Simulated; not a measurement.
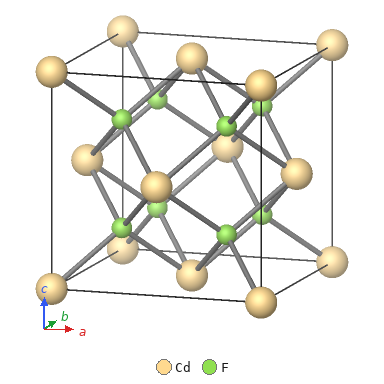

System: CdF₂, space group Fm-3m (No. 225). The picture shows the conventional cell.

The given structure:
```cif
data_structure
_symmetry_space_group_name_H-M 'P 1'
_symmetry_Int_Tables_number 1
_cell_length_a 3.8069
_cell_length_b 3.8069
_cell_length_c 3.8069
_cell_angle_alpha 60.000
_cell_angle_beta 60.000
_cell_angle_gamma 60.000
_cell_volume 39.01
loop_
_atom_site_label
_atom_site_type_symbol
_atom_site_fract_x
_atom_site_fract_y
_atom_site_fract_z
_atom_site_occupancy
Cd1 Cd 0.00000 0.00000 0.00000 1
F1 F 0.25000 0.25000 0.25000 1
F2 F 0.75000 0.75000 0.75000 1
```

How it was computed, with an electronic-structure code: plane-wave density functional theory, PAW datasets, Gaussian smearing 0.05 eV: harmonic lattice thermodynamics at fixed volume from displacements in the supercell given; kB is Boltzmann's constant. Level: PBEsol, no spin polarisation.

PAW set soft_2; wave cutoff 420 eV; symmetry use detected; k mesh of unit cell 8×8×8; supercell (2, 2, 2).

What does the calculation give for the phonon free energy, phonon entropy and phonon heat capacity against temperature? The temperature takes the values 100, 200, 300, 400, 500, 600, 700, 800, 900, 1000 K.

The phonon free energy falls from 37 meV/atom at temperature 100 K to −333 meV/atom at 1000 K. The phonon entropy rises from 0.999 kB/atom at temperature 100 K to 6.894 kB/atom at 1000 K. The phonon heat capacity rises from 1.518 kB/atom at temperature 100 K to 2.971 kB/atom at 1000 K. The zero point phonon energy is 40.3 meV/atom.

```tsv
temperature (K)	phonon free energy (meV/atom)	phonon entropy (kB/atom)	phonon heat capacity (kB/atom)
100	37	0.999	1.518
200	22	2.381	2.408
300	-3	3.423	2.704
400	-36	4.220	2.826
500	-75	4.858	2.886
600	-119	5.388	2.920
700	-168	5.839	2.941
800	-220	6.233	2.955
900	-275	6.582	2.964
1000	-333	6.894	2.971
```

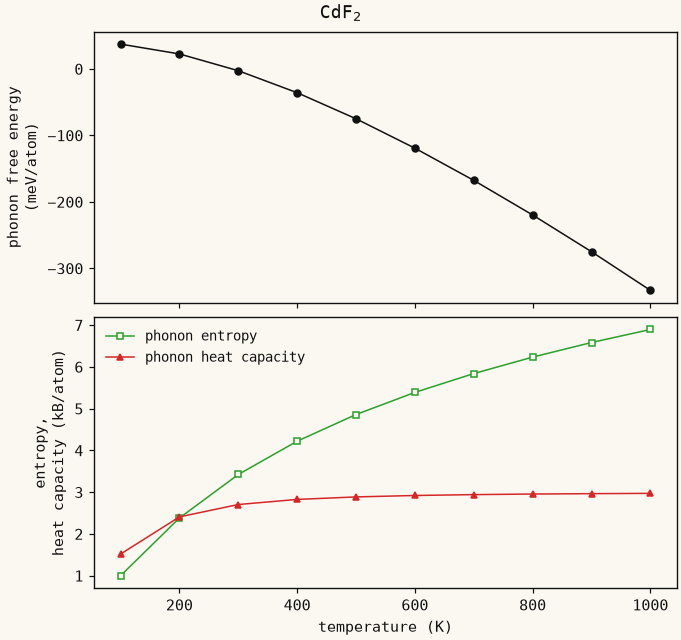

Time and hardware: the PBEsol phonon run behind this took 85 s of wall time on 4 threads of Arm Neoverse V2, with a peak memory of 1.7 GiB. Command: `dft run input.yaml --threads 4 --pin off --max-ram 7168MiB --backend cpu --events-out ev --progress --plain --runs-dir out`. The host was shared with other jobs. The program was a development build.
